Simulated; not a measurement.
# AlSb: how the settings move a single-point run

Aim: see which settings change the result for AlSb, by how much, and at what cost.

Method: reference: DFT, r2SCAN, PAW with the program's default frozen-core files, scalar-relativistic.

## Step 1: Starting point

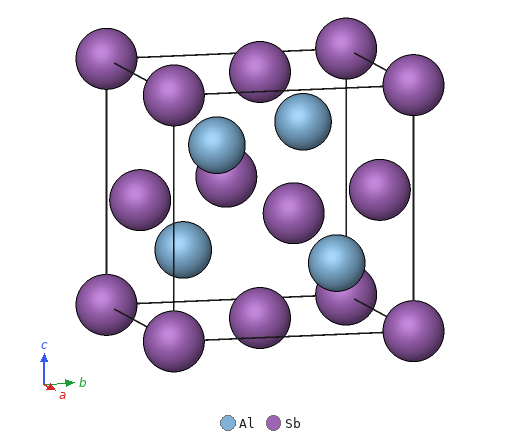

The starting structure, seen slightly off an axis (aluminium light blue, antimony purple). Atoms on the faces are drawn again on the opposite ones. The cell drawn here is the conventional one, which holds 4 of the cells typed in the input.

Structure file:

```
CELL_PARAMETERS angstrom
0.00000 3.08329 3.08329
3.08329 0.00000 3.08329
3.08329 3.08329 0.00000
ATOMIC_POSITIONS crystal
Al 0.75000 0.75000 0.75000
Sb 0.00000 0.00000 0.00000
```

## Step 2: Reference

The input, input.yaml:

```yaml
crystal:
  lattice:
    - [0.0, 3.0832853594, 3.0832853594]
    - [3.0832853594, 0.0, 3.0832853594]
    - [3.0832853594, 3.0832853594, 0.0]
  atoms:
    - { symbol: Al, position: [0.75, 0.75, 0.75] }
    - { symbol: Sb, position: [0.0, 0.0, 0.0] }
kpoints:
  mp_grid: { grid: [9, 9, 9] }
scf:
  occupations: { method: fermi_dirac, width: 0.05 }
hamiltonian:
  xc: r2scan
  pseudopotentials: { kind: paw }
output:
  forces: true
  stress: true
  eigenvalues: true
  efg: { contact_densities: true }
```

The run is started by

```sh
$ dft run input.yaml --threads 1 --pin off --max-ram 2048MiB --backend cpu --events-out ev --progress --plain --runs-dir out
```

The main lines of its log:

```text
[...]
Basis set: ecut = 500 eV, 1459 PW (Γ), exchange–correlation on 128×128×128 points (64 copies of the dense FFT grid, shifted against one another)
[...]
k-points: 35 of 729 (time reversal used)
[...]
SCF iter   1: F=—  HF=-7040.059243 eV  |F-HF|=—  |Δ(HF+E_count)|=         —  Δρ=3.62e-3  dr2=7.22e-3  dr2_τ=6.08e-3  ethr=1.77e-3  ⟨swp⟩=6.2  Hψ=3098  notcnv=0
preconditioner: auto → none  [insulator: Δε(μ)=1.460 eV  Ē_g=9.164 eV  σ=0.050 eV  W_gap=1.00  n_scr=14 (ndim 8)  ℏωp=13.7 eV  f_vac=0.016  D(μ)=0.00/eV (n_scr^D=0)  ε∞_Penn≈3.2]
SCF iter   2: F=—  HF=-7040.075690 eV  |F-HF|=—  |Δ(HF+E_count)|=   1.64e-2  Δρ=1.42e-3  dr2=1.11e-3  dr2_τ=1.10e-5  ethr=4.01e-5  ⟨swp⟩=2.0  Hψ=1176  notcnv=0
[...]
SCF iter   5: F=—  HF=-7040.075764 eV  |F-HF|=—  |Δ(HF+E_count)|=   1.47e-6  Δρ=2.97e-5  dr2=5.71e-7  dr2_τ=2.43e-8  ethr=4.95e-8  ⟨swp⟩=2.0  Hψ=770  notcnv=0
SCF iter   6: F=-7040.075764 eV  HF=-7040.075764 eV  |F-HF|=4.92e-9  |Δ(HF+E_count)|=   1.36e-7  Δρ=8.05e-6  dr2=2.92e-8  dr2_τ=3.55e-10  ethr=5.56e-10  ⟨swp⟩=6.7  Hψ=2253  notcnv=0
[...]
SCF converged after 6 iterations
Free energy (F): -7040.075764 eV
[...]
E sigma→0 (E₀):  -7040.075763 eV
Fermi energy:    6.656506 eV
[...]
  P = ⅓ Tr σ = 0.2953 GPa (2.953 kbar)
[...]
```

Run time: 9.2 s. Hardware: 1 thread of Arm Neoverse V1, shared host; peak memory 0.48 GiB.

## Step 3: Variant: occupations.method cold, dispersion d3bjatm

Changes to input.yaml since step 2:

```diff
@@ -11,3 +11,3 @@
 scf:
-  occupations: { method: fermi_dirac, width: 0.05 }
+  occupations: { method: cold, width: 0.05 }
 hamiltonian:
@@ -15,2 +15,3 @@
   pseudopotentials: { kind: paw }
+  dispersion: d3bjatm
 output:
```

The run is started by

```sh
$ dft run input.yaml --threads 1 --pin off --max-ram 2048MiB --backend cpu --events-out ev --progress --plain --runs-dir out
```

Output:

```text
Sb: output.efg is read without spin–orbit coupling, which moves field gradients at and beside such atoms by some per cent and up to a factor of two; PAW files take it under magnetization.noncollinear and magnetization.spin_orbit
Engine: dft
Pseudopotentials: kind: paw
Pseudopotential: Al, paw, valence charge 3, recommended cutoff 500 eV (meta_gga)
Pseudopotential: Sb, paw, valence charge 15, recommended cutoff 500 eV (meta_gga)
Functional definition: r2SCAN
  parameter k0 = 0.174
  parameter k1 = 0.065
  parameter a1 = 4.9479
  exchange = r2scan_x(k0 = k0, k1 = k1, a1 = a1)
  correlation = r2scan_c
Crystal: 2 atoms, lattice volume = 58.623 Å³
Basis set: ecut = 500 eV, 1459 PW (Γ), exchange–correlation on 128×128×128 points (64 copies of the dense FFT grid, shifted against one another)
Bands: 13, of which v1, the nominal top of the filled ones, is band 9 counted from 1 (8 counted from 0)
Symmetry: 24 space group operations
Space group: F-43m (ITA 216), of the structure as read, at distance tolerance 3.9e-5 Å
k-points: 35 of 729 (time reversal used)
Non-local potential: Al, projectors of the file, l = 0: 2, l = 1: 2, l = 2: 1
Non-local potential: Sb, projectors of the file, l = 0: 2, l = 1: 2, l = 2: 2, l = 3: 2
PAW form: soft (Blöchl's): semilocal exchange-correlation on the pseudo side does not see the compensation charge
PAW frozen core: Al, regenerated for the run's functional (the file was generated under x = pbe(κ = 0.804, μ = 0.2195149727645171), c = pbe(β = 0.06672455060314922))
PAW frozen core: Sb, regenerated for the run's functional (the file was generated under x = pbe(κ = 0.804, μ = 0.2195149727645171), c = pbe(β = 0.06672455060314922))
PAW one-centre angular grid: Al, 302 points (default); XC on 160 Gauss nodes
PAW one-centre angular grid: Sb, 590 points (default); XC on 160 Gauss nodes
Initial density: superposition of atomic densities (neutral atoms: chi_scale 0, normalization atom), corrected by the library's trained network
Initial wavefunctions: pseudopotential atomic-orbital guess
Functional: x = r2scan, c = r2scan; τ floored in thin density (d = 2e-4 eV/Å³)
SCF iter   1: F=—  HF=-7040.334651 eV  |F-HF|=—  |Δ(HF+E_count)|=         —  Δρ=3.62e-3  dr2=7.22e-3  dr2_τ=6.08e-3  ethr=1.77e-3  ⟨swp⟩=6.2  Hψ=3098  notcnv=0
preconditioner: auto → none  [insulator: Δε(μ)=1.460 eV  Ē_g=9.164 eV  σ=0.050 eV  W_gap=1.00  n_scr=14 (ndim 8)  ℏωp=13.7 eV  f_vac=0.016  D(μ)=-0.00/eV (n_scr^D=0)  ε∞_Penn≈3.2]
SCF iter   2: F=—  HF=-7040.351098 eV  |F-HF|=—  |Δ(HF+E_count)|=   1.64e-2  S|Δr|=    0.00e0  Δρ=1.42e-3  dr2=1.11e-3  dr2_τ=1.10e-5  ethr=4.01e-5  ⟨swp⟩=2.0  Hψ=1176  notcnv=0
SCF iter   3: F=—  HF=-7040.351178 eV  |F-HF|=—  |Δ(HF+E_count)|=   8.02e-5  S|Δr|=    0.00e0  Δρ=6.50e-4  dr2=1.22e-4  dr2_τ=4.06e-6  ethr=6.17e-6  ⟨swp⟩=2.1  Hψ=754  notcnv=0
SCF iter   4: F=—  HF=-7040.351171 eV  |F-HF|=—  |Δ(HF+E_count)|=   6.63e-6  S|Δr|=    0.00e0  Δρ=1.78e-4  dr2=8.92e-6  dr2_τ=1.99e-7  ethr=6.77e-7  ⟨swp⟩=3.0  Hψ=760  notcnv=0
SCF iter   5: F=—  HF=-7040.351172 eV  |F-HF|=—  |Δ(HF+E_count)|=   2.62e-7  S|Δr|=    0.00e0  Δρ=2.97e-5  dr2=5.71e-7  dr2_τ=2.43e-8  ethr=4.95e-8  ⟨swp⟩=2.0  Hψ=770  notcnv=0
SCF iter   6: F=-7040.351172 eV  HF=-7040.351172 eV  |F-HF|=4.91e-9  |Δ(HF+E_count)|=   1.36e-7  S|Δr|=    0.00e0  Δρ=8.05e-6  dr2=2.92e-8  dr2_τ=3.55e-10  ethr=5.56e-10  ⟨swp⟩=6.8  Hψ=2255  notcnv=0
SCF 1 converged in 6 iterations: F = -7040.351172 eV  dr2 = 2.92e-8
SCF converged after 6 iterations
Stability not checked: this state was not tested for a lower state beside it, because cold or Methfessel-Paxton smearing, or corrected tetrahedra, fill the levels in a way that the test cannot read (fill_not_monotonic; see scf.lower_state_search)
Free energy (F): -7040.351172 eV
Harris-Foulkes:  -7040.351172 eV  (|F-HF|=4.91e-9)
Internal energy: -7040.351172 eV  (E = F + TS)
E sigma→0 (E₀):  -7040.351172 eV
Fermi energy:    6.702830 eV
Step filling:    the computed levels leave a gap of 1.4961 eV = 29.9 smearing widths at the electron count; against every level under it full and every level over it empty, smearing changes F+E_penalty+E_count by +1.88e-102 meV and its σ→0 estimate by -6.77e-99 meV
--- Per-component energies (eV) ---
  E_band       = -217.914915
  E_kinetic    = 229.121327
  E_local      = -1950.568149  (includes V_loc(G=0)·N_el)
  E_nonlocal   = 374.299239
  E_hartree    = 883.935455
  E_xc         = -163.334049
  E_vxc        = -132.639391  (∫ρ·V_xc dr)
  E_paw        = -5077.085443  (= ΣΔE_a)
  E_vpaw       = -514.005201  (= ΣTr[D̂ρ^β])
  E_aug_tail   = -0.000001  (compensation charges beyond the density's cutoff)
  E_vtau       = 8.002252  (kinetic-family band-sum trace: ∫τ·v_τ [+ j·A + Jᵃ·Aᵃ] dr)
  E_ewald      = -1336.890070
  E_disp       = -0.275408  (pairwise vdW)
  E_core_change = 0.445929  (= ΣΔE_core)
  E_smearing   = 0.000000  (= −TS)
  E_closure    = 0.000000  (closes the sum)
  Σ components = -7040.351172   (vs F -7040.351172, Δ=0.00e0)
--- Forces (eV/Å), atoms counted from 1 ---
  atom   1  Al     0.00000000    -0.00000000     0.00000000
  atom   2  Sb    -0.00000000     0.00000000     0.00000000
  max |Σ_I F_I| component: 4.63e-17 eV/Å
--- Stress (GPa, compression-positive) ---
       -0.380596       0.000000      -0.000000
       -0.000000      -0.380596       0.000000
        0.000000       0.000000      -0.380596
  P = ⅓ Tr σ = -0.3806 GPa (-3.806 kbar)
--- PAW observables at the nuclei: V_zz in 10²¹ V/m², potentials from the cell's mean, atoms counted from 1 ---
  atom   1  Al V_zz =    -0.000000   η = 0.0000   by run symmetry: forbidden
            electrostatic potential = -1227.084955 V   contact ρ = 10067.539685 e/Å³
  atom   2  Sb V_zz =    +0.000000   η = 0.0000   by run symmetry: forbidden
            electrostatic potential = -8406.454918 V   contact ρ = 1349202.554668 e/Å³
--- Band table (eV; the first three rows and the last of 35) ---
  k-point 0: bands = ["-22.9353", "-22.9353", "-22.9353", "-22.9089", "-22.9089", "-5.1511", "5.9201", "5.9201", "5.9201", "7.9970", "9.3187", "9.3187", "9.3187"]
  k-point 1: bands = ["-22.9352", "-22.9349", "-22.9349", "-22.9089", "-22.9089", "-5.0327", "4.7290", "5.7644", "5.7644", "8.4136", "9.5615", "9.5615", "9.8937"]
  k-point 2: bands = ["-22.9349", "-22.9339", "-22.9339", "-22.9087", "-22.9087", "-4.6942", "2.9862", "5.4450", "5.4450", "8.1514", "9.9725", "9.9725", "11.5800"]
  k-point 34: bands = ["-22.9347", "-22.9320", "-22.9287", "-22.9097", "-22.9071", "-3.1109", "0.5858", "2.7553", "3.3630", "9.8952", "10.3912", "10.7051", "12.2633"]
```

Wall time 9.3 s (1 thread of Arm Neoverse V1, shared host); peak memory 0.48 GiB.

The energy moves by -137.7 meV/atom, nearly all of it the dispersion term itself (-137.7 meV/atom); that offset belongs to the model and is no gain or loss of stability; the pressure goes from 0.3 to -0.4 GPa.

## Step 4: Side by side

| run | ending | energy change | pressure (GPa) | gap (eV) | force (eV/Å) | cycles | time |
| --- | --- | --- | --- | --- | --- | --- | --- |
| reference | converged | 0 | 0.3 | 1.50 | 0.00 | 6 | 9.2 s |
| 1: occupations.method cold, dispersion d3bjatm | converged | -137.7 meV/atom (σ→0) (with the dispersion term) | -0.4 | 1.50 | 0.00 | 6 | 9.3 s |

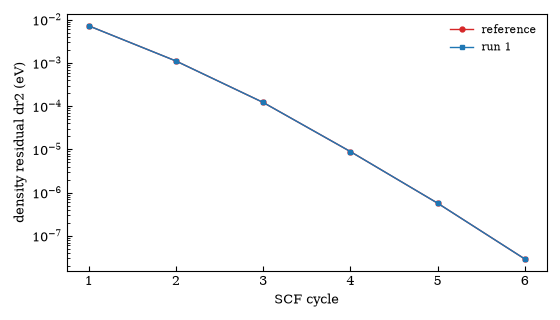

Residual by cycle in the longest SCF loop of each run; runs are numbered as in the table.

What this shows: The energy moves by -137.7 meV/atom, nearly all of it the dispersion term itself (-137.7 meV/atom); that offset belongs to the model and is no gain or loss of stability; the pressure goes from 0.3 to -0.4 GPa.
